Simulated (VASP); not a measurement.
**Electronic-structure run, with input and output: SnSe (part 1 of 4)**

The run: band-structure run of SnSe (8 atoms in the cell). Method and program: Kohn-Sham DFT of a periodic cell, PBE, spin-orbit coupling, VASP PAW PBE potentials, recommended, no spin polarisation (VASP 6.6.1).

The structure derives from an entry of the Crystallography Open Database.

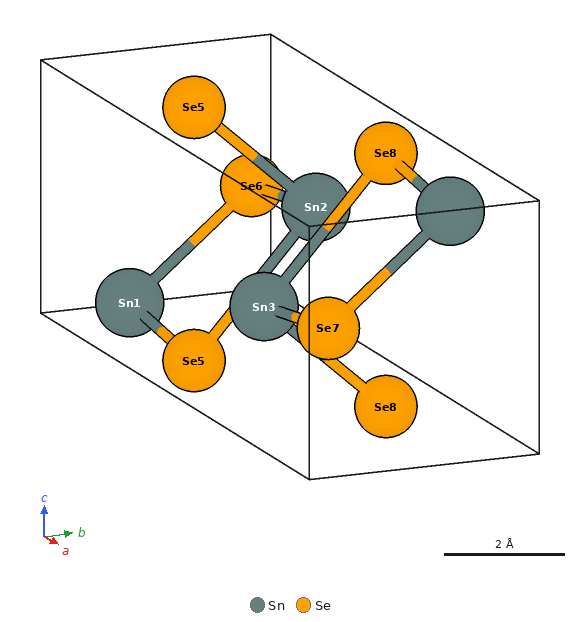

Fig. 1: The input geometry (ball-and-stick view of the cell of the calculation, seen slightly off an axis; atoms are numbered from 1 in the order of the input). An atom can appear more than once, as a periodic image.

### INCAR
```
SYSTEM = SnSe
PREC = Accurate
ENCUT = 520
EDIFF = 1E-7
ISMEAR = 0
SIGMA = 0.03
LREAL = .False.
LASPH = .True.
NELM = 80
ALGO = Fast
ISIF = 2
LWAVE = .False.
LCHARG = .False.
MAGMOM = 0 0 0 0 0 0 0 0 0 0 0 0 0 0 0 0 0 0 0 0 0 0 0 0
LORBIT = 11
LSORBIT = .True.
GGA_COMPAT = .False.
GGA = PE
NBANDS = 98
KPAR = 2
```

### KPOINTS
```
regular mesh
0
Gamma
  2 6 6
  0 0 0
```

### KPOINTS_OPT
```
explicit points
318
Reciprocal
 0.0000000000  0.0000000000  0.0000000000 1
 0.0000000000  0.0263157895  0.0000000000 1
 0.0000000000  0.0526315789  0.0000000000 1
 0.0000000000  0.0789473684  0.0000000000 1
 0.0000000000  0.1052631579  0.0000000000 1
 0.0000000000  0.1315789474  0.0000000000 1
 0.0000000000  0.1578947368  0.0000000000 1
 0.0000000000  0.1842105263  0.0000000000 1
 0.0000000000  0.2105263158  0.0000000000 1
 0.0000000000  0.2368421053  0.0000000000 1
 0.0000000000  0.2631578947  0.0000000000 1
 0.0000000000  0.2894736842  0.0000000000 1
 0.0000000000  0.3157894737  0.0000000000 1
 0.0000000000  0.3421052632  0.0000000000 1
 0.0000000000  0.3684210526  0.0000000000 1
 0.0000000000  0.3947368421  0.0000000000 1
 0.0000000000  0.4210526316  0.0000000000 1
 0.0000000000  0.4473684211  0.0000000000 1
 0.0000000000  0.4736842105  0.0000000000 1
 0.0000000000  0.5000000000  0.0000000000 1
 0.0000000000  0.5000000000  0.0000000000 1
 0.0000000000  0.5000000000  0.0263157895 1
 0.0000000000  0.5000000000  0.0526315789 1
 0.0000000000  0.5000000000  0.0789473684 1
 0.0000000000  0.5000000000  0.1052631579 1
 0.0000000000  0.5000000000  0.1315789474 1
 0.0000000000  0.5000000000  0.1578947368 1
 0.0000000000  0.5000000000  0.1842105263 1
 0.0000000000  0.5000000000  0.2105263158 1
 0.0000000000  0.5000000000  0.2368421053 1
 0.0000000000  0.5000000000  0.2631578947 1
 0.0000000000  0.5000000000  0.2894736842 1
 0.0000000000  0.5000000000  0.3157894737 1
 0.0000000000  0.5000000000  0.3421052632 1
 0.0000000000  0.5000000000  0.3684210526 1
 0.0000000000  0.5000000000  0.3947368421 1
 0.0000000000  0.5000000000  0.4210526316 1
 0.0000000000  0.5000000000  0.4473684211 1
 0.0000000000  0.5000000000  0.4736842105 1
 0.0000000000  0.5000000000  0.5000000000 1
 0.0000000000  0.5000000000  0.5000000000 1
 0.0000000000  0.4736842105  0.5000000000 1
 0.0000000000  0.4473684211  0.5000000000 1
 0.0000000000  0.4210526316  0.5000000000 1
 0.0000000000  0.3947368421  0.5000000000 1
 0.0000000000  0.3684210526  0.5000000000 1
 0.0000000000  0.3421052632  0.5000000000 1
 0.0000000000  0.3157894737  0.5000000000 1
 0.0000000000  0.2894736842  0.5000000000 1
 0.0000000000  0.2631578947  0.5000000000 1
 0.0000000000  0.2368421053  0.5000000000 1
 0.0000000000  0.2105263158  0.5000000000 1
 0.0000000000  0.1842105263  0.5000000000 1
 0.0000000000  0.1578947368  0.5000000000 1
 0.0000000000  0.1315789474  0.5000000000 1
 0.0000000000  0.1052631579  0.5000000000 1
 0.0000000000  0.0789473684  0.5000000000 1
 0.0000000000  0.0526315789  0.5000000000 1
 0.0000000000  0.0263157895  0.5000000000 1
 0.0000000000  0.0000000000  0.5000000000 1
 0.0000000000  0.0000000000  0.5000000000 1
 0.0000000000  0.0000000000  0.4736842105 1
 0.0000000000  0.0000000000  0.4473684211 1
 0.0000000000  0.0000000000  0.4210526316 1
 0.0000000000  0.0000000000  0.3947368421 1
 0.0000000000  0.0000000000  0.3684210526 1
 0.0000000000  0.0000000000  0.3421052632 1
 0.0000000000  0.0000000000  0.3157894737 1
 0.0000000000  0.0000000000  0.2894736842 1
 0.0000000000  0.0000000000  0.2631578947 1
 0.0000000000  0.0000000000  0.2368421053 1
 0.0000000000  0.0000000000  0.2105263158 1
 0.0000000000  0.0000000000  0.1842105263 1
 0.0000000000  0.0000000000  0.1578947368 1
 0.0000000000  0.0000000000  0.1315789474 1
 0.0000000000  0.0000000000  0.1052631579 1
 0.0000000000  0.0000000000  0.0789473684 1
 0.0000000000  0.0000000000  0.0526315789 1
 0.0000000000  0.0000000000  0.0263157895 1
 0.0000000000  0.0000000000  0.0000000000 1
 0.0000000000  0.0000000000  0.0000000000 1
 0.0263157895  0.0000000000  0.0000000000 1
 0.0526315789  0.0000000000  0.0000000000 1
 0.0789473684  0.0000000000  0.0000000000 1
 0.1052631579  0.0000000000  0.0000000000 1
 0.1315789474  0.0000000000  0.0000000000 1
 0.1578947368  0.0000000000  0.0000000000 1
 0.1842105263  0.0000000000  0.0000000000 1
 0.2105263158  0.0000000000  0.0000000000 1
 0.2368421053  0.0000000000  0.0000000000 1
 0.2631578947  0.0000000000  0.0000000000 1
 0.2894736842  0.0000000000  0.0000000000 1
 0.3157894737  0.0000000000  0.0000000000 1
 0.3421052632  0.0000000000  0.0000000000 1
 0.3684210526  0.0000000000  0.0000000000 1
 0.3947368421  0.0000000000  0.0000000000 1
 0.4210526316  0.0000000000  0.0000000000 1
 0.4473684211  0.0000000000  0.0000000000 1
 0.4736842105  0.0000000000  0.0000000000 1
 0.5000000000  0.0000000000  0.0000000000 1
 0.5000000000  0.0000000000  0.0000000000 1
 0.5000000000  0.0263157895  0.0000000000 1
 0.5000000000  0.0526315789  0.0000000000 1
 0.5000000000  0.0789473684  0.0000000000 1
 0.5000000000  0.1052631579  0.0000000000 1
 0.5000000000  0.1315789474  0.0000000000 1
 0.5000000000  0.1578947368  0.0000000000 1
 0.5000000000  0.1842105263  0.0000000000 1
 0.5000000000  0.2105263158  0.0000000000 1
 0.5000000000  0.2368421053  0.0000000000 1
 0.5000000000  0.2631578947  0.0000000000 1
 0.5000000000  0.2894736842  0.0000000000 1
 0.5000000000  0.3157894737  0.0000000000 1
 0.5000000000  0.3421052632  0.0000000000 1
 0.5000000000  0.3684210526  0.0000000000 1
 0.5000000000  0.3947368421  0.0000000000 1
 0.5000000000  0.4210526316  0.0000000000 1
 0.5000000000  0.4473684211  0.0000000000 1
 0.5000000000  0.4736842105  0.0000000000 1
 0.5000000000  0.5000000000  0.0000000000 1
 0.5000000000  0.5000000000  0.0000000000 1
 0.5000000000  0.5000000000  0.0263157895 1
 0.5000000000  0.5000000000  0.0526315789 1
 0.5000000000  0.5000000000  0.0789473684 1
 0.5000000000  0.5000000000  0.1052631579 1
 0.5000000000  0.5000000000  0.1315789474 1
 0.5000000000  0.5000000000  0.1578947368 1
 0.5000000000  0.5000000000  0.1842105263 1
 0.5000000000  0.5000000000  0.2105263158 1
 0.5000000000  0.5000000000  0.2368421053 1
 0.5000000000  0.5000000000  0.2631578947 1
 0.5000000000  0.5000000000  0.2894736842 1
 0.5000000000  0.5000000000  0.3157894737 1
 0.5000000000  0.5000000000  0.3421052632 1
 0.5000000000  0.5000000000  0.3684210526 1
 0.5000000000  0.5000000000  0.3947368421 1
 0.5000000000  0.5000000000  0.4210526316 1
 0.5000000000  0.5000000000  0.4473684211 1
 0.5000000000  0.5000000000  0.4736842105 1
 0.5000000000  0.5000000000  0.5000000000 1
 0.5000000000  0.5000000000  0.5000000000 1
 0.5000000000  0.4736842105  0.5000000000 1
 0.5000000000  0.4473684211  0.5000000000 1
 0.5000000000  0.4210526316  0.5000000000 1
 0.5000000000  0.3947368421  0.5000000000 1
 0.5000000000  0.3684210526  0.5000000000 1
 0.5000000000  0.3421052632  0.5000000000 1
 0.5000000000  0.3157894737  0.5000000000 1
 0.5000000000  0.2894736842  0.5000000000 1
 0.5000000000  0.2631578947  0.5000000000 1
 0.5000000000  0.2368421053  0.5000000000 1
 0.5000000000  0.2105263158  0.5000000000 1
 0.5000000000  0.1842105263  0.5000000000 1
 0.5000000000  0.1578947368  0.5000000000 1
 0.5000000000  0.1315789474  0.5000000000 1
 0.5000000000  0.1052631579  0.5000000000 1
 0.5000000000  0.0789473684  0.5000000000 1
 0.5000000000  0.0526315789  0.5000000000 1
 0.5000000000  0.0263157895  0.5000000000 1
 0.5000000000  0.0000000000  0.5000000000 1
 0.5000000000  0.0000000000  0.5000000000 1
 0.5000000000  0.0000000000  0.4736842105 1
 0.5000000000  0.0000000000  0.4473684211 1
 0.5000000000  0.0000000000  0.4210526316 1
 0.5000000000  0.0000000000  0.3947368421 1
 0.5000000000  0.0000000000  0.3684210526 1
 0.5000000000  0.0000000000  0.3421052632 1
 0.5000000000  0.0000000000  0.3157894737 1
 0.5000000000  0.0000000000  0.2894736842 1
 0.5000000000  0.0000000000  0.2631578947 1
 0.5000000000  0.0000000000  0.2368421053 1
 0.5000000000  0.0000000000  0.2105263158 1
 0.5000000000  0.0000000000  0.1842105263 1
 0.5000000000  0.0000000000  0.1578947368 1
 0.5000000000  0.0000000000  0.1315789474 1
 0.5000000000  0.0000000000  0.1052631579 1
 0.5000000000  0.0000000000  0.0789473684 1
 0.5000000000  0.0000000000  0.0526315789 1
 0.5000000000  0.0000000000  0.0263157895 1
 0.5000000000  0.0000000000  0.0000000000 1
 0.0000000000  0.0000000000  0.5000000000 1
 0.0263157895  0.0000000000  0.5000000000 1
 0.0526315789  0.0000000000  0.5000000000 1
 0.0789473684  0.0000000000  0.5000000000 1
 0.1052631579  0.0000000000  0.5000000000 1
 0.1315789474  0.0000000000  0.5000000000 1
 0.1578947368  0.0000000000  0.5000000000 1
 0.1842105263  0.0000000000  0.5000000000 1
 0.2105263158  0.0000000000  0.5000000000 1
 0.2368421053  0.0000000000  0.5000000000 1
 0.2631578947  0.0000000000  0.5000000000 1
 0.2894736842  0.0000000000  0.5000000000 1
 0.3157894737  0.0000000000  0.5000000000 1
 0.3421052632  0.0000000000  0.5000000000 1
 0.3684210526  0.0000000000  0.5000000000 1
 0.3947368421  0.0000000000  0.5000000000 1
 0.4210526316  0.0000000000  0.5000000000 1
 0.4473684211  0.0000000000  0.5000000000 1
 0.4736842105  0.0000000000  0.5000000000 1
 0.5000000000  0.0000000000  0.5000000000 1
 0.5000000000  0.5000000000  0.0000000000 1
 0.4736842105  0.5000000000  0.0000000000 1
 0.4473684211  0.5000000000  0.0000000000 1
 0.4210526316  0.5000000000  0.0000000000 1
 0.3947368421  0.5000000000  0.0000000000 1
 0.3684210526  0.5000000000  0.0000000000 1
 0.3421052632  0.5000000000  0.0000000000 1
 0.3157894737  0.5000000000  0.0000000000 1
 0.2894736842  0.5000000000  0.0000000000 1
 0.2631578947  0.5000000000  0.0000000000 1
 0.2368421053  0.5000000000  0.0000000000 1
 0.2105263158  0.5000000000  0.0000000000 1
 0.1842105263  0.5000000000  0.0000000000 1
 0.1578947368  0.5000000000  0.0000000000 1
 0.1315789474  0.5000000000  0.0000000000 1
 0.1052631579  0.5000000000  0.0000000000 1
 0.0789473684  0.5000000000  0.0000000000 1
 0.0526315789  0.5000000000  0.0000000000 1
 0.0263157895  0.5000000000  0.0000000000 1
 0.0000000000  0.5000000000  0.0000000000 1
 0.0000000000  0.5000000000  0.5000000000 1
 0.0263157895  0.5000000000  0.5000000000 1
 0.0526315789  0.5000000000  0.5000000000 1
 0.0789473684  0.5000000000  0.5000000000 1
 0.1052631579  0.5000000000  0.5000000000 1
 0.1315789474  0.5000000000  0.5000000000 1
 0.1578947368  0.5000000000  0.5000000000 1
 0.1842105263  0.5000000000  0.5000000000 1
 0.2105263158  0.5000000000  0.5000000000 1
 0.2368421053  0.5000000000  0.5000000000 1
 0.2631578947  0.5000000000  0.5000000000 1
 0.2894736842  0.5000000000  0.5000000000 1
 0.3157894737  0.5000000000  0.5000000000 1
 0.3421052632  0.5000000000  0.5000000000 1
 0.3684210526  0.5000000000  0.5000000000 1
 0.3947368421  0.5000000000  0.5000000000 1
 0.4210526316  0.5000000000  0.5000000000 1
 0.4473684211  0.5000000000  0.5000000000 1
 0.4736842105  0.5000000000  0.5000000000 1
 0.5000000000  0.5000000000  0.5000000000 1
 0.0000000000  0.0000000000  0.0000000000 1
 0.0218105900  0.0000000000  0.0000000000 1
-0.0218105900  0.0000000000  0.0000000000 1
 0.0636142300  0.0000000000  0.0000000000 1
-0.0636142300  0.0000000000  0.0000000000 1
 0.0000000000  0.0080023100  0.0000000000 1
 0.0000000000 -0.0080023100  0.0000000000 1
 0.0000000000  0.0233400700  0.0000000000 1
 0.0000000000 -0.0233400700  0.0000000000 1
 0.0000000000  0.0000000000  0.0085179700 1
 0.0000000000  0.0000000000 -0.0085179700 1
 0.0000000000  0.0000000000  0.0248440900 1
 0.0000000000  0.0000000000 -0.0248440900 1
 0.5000000000  0.5000000000  0.5000000000 1
 0.5218105900  0.5000000000  0.5000000000 1
 0.4781894100  0.5000000000  0.5000000000 1
 0.5636142300  0.5000000000  0.5000000000 1
 0.4363857700  0.5000000000  0.5000000000 1
 0.5000000000  0.5080023100  0.5000000000 1
 0.5000000000  0.4919976900  0.5000000000 1
 0.5000000000  0.5233400700  0.5000000000 1
 0.5000000000  0.4766599300  0.5000000000 1
 0.5000000000  0.5000000000  0.5085179700 1
 0.5000000000  0.5000000000  0.4914820300 1
 0.5000000000  0.5000000000  0.5248440900 1
 0.5000000000  0.5000000000  0.4751559100 1
 0.0000000000  0.5000000000  0.5000000000 1
 0.0218105900  0.5000000000  0.5000000000 1
-0.0218105900  0.5000000000  0.5000000000 1
 0.0636142300  0.5000000000  0.5000000000 1
-0.0636142300  0.5000000000  0.5000000000 1
 0.0000000000  0.5080023100  0.5000000000 1
 0.0000000000  0.4919976900  0.5000000000 1
 0.0000000000  0.5233400700  0.5000000000 1
 0.0000000000  0.4766599300  0.5000000000 1
 0.0000000000  0.5000000000  0.5085179700 1
 0.0000000000  0.5000000000  0.4914820300 1
 0.0000000000  0.5000000000  0.5248440900 1
 0.0000000000  0.5000000000  0.4751559100 1
 0.5000000000  0.0000000000  0.5000000000 1
 0.5218105900  0.0000000000  0.5000000000 1
 0.4781894100  0.0000000000  0.5000000000 1
 0.5636142300  0.0000000000  0.5000000000 1
 0.4363857700  0.0000000000  0.5000000000 1
 0.5000000000  0.0080023100  0.5000000000 1
 0.5000000000 -0.0080023100  0.5000000000 1
 0.5000000000  0.0233400700  0.5000000000 1
 0.5000000000 -0.0233400700  0.5000000000 1
 0.5000000000  0.0000000000  0.5085179700 1
 0.5000000000  0.0000000000  0.4914820300 1
 0.5000000000  0.0000000000  0.5248440900 1
 0.5000000000  0.0000000000  0.4751559100 1
 0.5000000000  0.5000000000  0.0000000000 1
 0.5218105900  0.5000000000  0.0000000000 1
 0.4781894100  0.5000000000  0.0000000000 1
 0.5636142300  0.5000000000  0.0000000000 1
 0.4363857700  0.5000000000  0.0000000000 1
 0.5000000000  0.5080023100  0.0000000000 1
 0.5000000000  0.4919976900  0.0000000000 1
 0.5000000000  0.5233400700  0.0000000000 1
 0.5000000000  0.4766599300  0.0000000000 1
 0.5000000000  0.5000000000  0.0085179700 1
 0.5000000000  0.5000000000 -0.0085179700 1
 0.5000000000  0.5000000000  0.0248440900 1
 0.5000000000  0.5000000000 -0.0248440900 1
 0.0000000000  0.5000000000  0.0000000000 1
 0.0218105900  0.5000000000  0.0000000000 1
-0.0218105900  0.5000000000  0.0000000000 1
 0.0636142300  0.5000000000  0.0000000000 1
-0.0636142300  0.5000000000  0.0000000000 1
 0.0000000000  0.5080023100  0.0000000000 1
 0.0000000000  0.4919976900  0.0000000000 1
 0.0000000000  0.5233400700  0.0000000000 1
 0.0000000000  0.4766599300  0.0000000000 1
 0.0000000000  0.5000000000  0.0085179700 1
 0.0000000000  0.5000000000 -0.0085179700 1
 0.0000000000  0.5000000000  0.0248440900 1
 0.0000000000  0.5000000000 -0.0248440900 1
```

### POSCAR
```
SnSe                                    
1.0
   11.4864948094      0.0000000000      0.0000000000
    0.0000000000      4.1722136735      0.0000000000
    0.0000000000     -0.0000000000      4.3796772134
  Sn              Se            
     4     4
Direct
     0.1176302908647919    0.2500000000000000    0.0931652734676234
     0.3823697091352080    0.7500000000000000    0.5931652734676235
     0.6176302908647916    0.2500000000000000    0.4068347265323766
     0.8823697091352084    0.7500000000000000    0.9068347265323765
     0.3570262768418762    0.2500000000000000    0.0220175693999826
     0.1429737231581238    0.7500000000000000    0.5220175693999826
     0.8570262768418760    0.2500000000000000    0.4779824306000175
     0.6429737231581240    0.7500000000000000    0.9779824306000174
```

Run on 2 threads of Intel Xeon (Granite Rapids), 192 GiB of memory available, shared host.

Run as:
```bash
cat potpaw_PBE.64/Sn_d/POTCAR potpaw_PBE.64/Se/POTCAR > POTCAR
mpirun -np 2 vasp_ncl > vasp.out
```

### OSZICAR
```
N       E                     dE             d eps       ncg     rms          rms(c)
DAV:   1     0.100619408992E+04    0.10062E+04   -0.34714E+04  6748   0.213E+03
DAV:   2     0.177856043050E+03   -0.82834E+03   -0.80348E+03  6272   0.648E+02
DAV:   3    -0.131327113026E+02   -0.19099E+03   -0.18061E+03  7002   0.234E+02
DAV:   4    -0.329157785098E+02   -0.19783E+02   -0.19145E+02  7462   0.730E+01
DAV:   5    -0.336942469976E+02   -0.77847E+00   -0.76895E+00  7308   0.146E+01    0.658E+00
RMM:   6    -0.330001346295E+02    0.69411E+00   -0.12368E+00  7674   0.455E+00    0.393E+00
RMM:   7    -0.330075805552E+02   -0.74459E-02   -0.98692E-01  8545   0.303E+00    0.178E+00
RMM:   8    -0.330026730085E+02    0.49075E-02   -0.11531E-01  8839   0.177E+00    0.901E-01
RMM:   9    -0.330010409450E+02    0.16321E-02   -0.53286E-02  8424   0.109E+00    0.231E-01
RMM:  10    -0.330004352288E+02    0.60572E-03   -0.21750E-02  8632   0.757E-01    0.150E-01
[... 109 further cycles ...]
DAV:   2    -0.852188846371E+04   -0.24988E+05     5880
DAV:   3    -0.140085585627E+05   -0.54867E+04     6566
DAV:   4    -0.146175181609E+05   -0.60896E+03     6798
DAV:   5    -0.146447034031E+05   -0.27185E+02     7002
DAV:   6    -0.146459426892E+05   -0.12393E+01     7348
DAV:   7    -0.146459839115E+05   -0.41222E-01     8686
DAV:   8    -0.146459847766E+05   -0.86514E-03     8154
DAV:   9    -0.146459847982E+05   -0.21545E-04     8834
DAV:  10    -0.146459847988E+05   -0.64757E-06     4730
DAV:  11    -0.146459847988E+05   -0.47345E-07     4448
```

### Parts of OUTCAR
```
SYSTEM = SnSe
   PREC = Accurate
   ENCUT = 520
   EDIFF = 1E-7
   ISMEAR = 0
   LREAL = .False.
   LASPH = .True.
   NELM = 80
   ISIF = 2
   LORBIT = 11
   LSORBIT = .True.
   GGA = PE

 ion  position               nearest neighbor table
   1  0.118  0.250  0.093-   5 2.77   6 2.82   6 2.82   6 3.27   6 3.27   4 3.51   4 3.51
   2  0.382  0.750  0.593-   6 2.77   5 2.82   5 2.82   5 3.27   5 3.27   3 3.51   3 3.51
   3  0.618  0.250  0.407-   7 2.77   8 2.82   8 2.82   8 3.27   8 3.27   2 3.51   2 3.51
   4  0.882  0.750  0.907-   8 2.77   7 2.82   7 2.82   7 3.27   7 3.27   1 3.51   1 3.51
   5  0.357  0.250  0.022-   1 2.77   2 2.82   2 2.82   2 3.27   2 3.27
   6  0.143  0.750  0.522-   2 2.77   1 2.82   1 2.82   1 3.27   1 3.27
   7  0.857  0.250  0.478-   3 2.77   4 2.82   4 2.82   4 3.27   4 3.27
   8  0.643  0.750  0.978-   4 2.77   3 2.82   3 2.82   3 3.27   3 3.27

  LATTYP: Found a simple orthorhombic cell.
 ALAT       =     4.1722136735
 B/A-ratio  =     1.0497250515
 C/A-ratio  =     2.7530936113

  Lattice vectors:

 A1 = (   0.0000000000,   4.1722136735,   0.0000000000)
 A2 = (   0.0000000000,   0.0000000000,   4.3796772134)
 A3 = (  11.4864948094,   0.0000000000,   0.0000000000)

Analysis of symmetry for initial positions (statically):
=====================================================================
 Subroutine PRICEL returns:
 Original cell was already a primitive cell.

 Routine SETGRP: Setting up the symmetry group for a
 simple orthorhombic supercell.

 Subroutine GETGRP returns: Found  8 space group operations
 (whereof  2 operations were pure point group operations)
 out of a pool of  8 trial point group operations.

The static configuration has the point symmetry S_2 .
 The point group associated with its full space group is D_2h.

Analysis of symmetry for dynamics (positions and initial velocities):
=====================================================================
 Subroutine PRICEL returns:
 Original cell was already a primitive cell.

 Routine SETGRP: Setting up the symmetry group for a
 simple orthorhombic supercell.

 Subroutine GETGRP returns: Found  8 space group operations
 (whereof  2 operations were pure point group operations)
 out of a pool of  8 trial point group operations.

The dynamic configuration has the point symmetry S_2 .
 The point group associated with its full space group is D_2h.

Analysis of structural, dynamic, and magnetic symmetry:
=====================================================================
 Subroutine PRICEL returns:
 Original cell was already a primitive cell.

 Routine SETGRP: Setting up the symmetry group for a
 simple orthorhombic supercell.

 Subroutine GETGRP returns: Found  8 space group operations
 (whereof  2 operations were pure point group operations)
 out of a pool of  8 trial point group operations.

The overall configuration has the point symmetry S_2 .
 The point group associated with its full space group is D_2h.

 Subroutine INISYM returns: Found  8 space group operations
 (whereof  2 operations are pure point group operations),
 and found     1 'primitive' translations

----------------------------------------------------------------------------------------

                                     Primitive cell

  volume of cell :     209.8921
```

Cost: the PBE band structure with spin-orbit coupling behind this (8 atoms in its input) took 77 min on 2 MPI ranks of Intel Xeon 6975P-C (Granite Rapids). The machine was shared, so the time is rough.
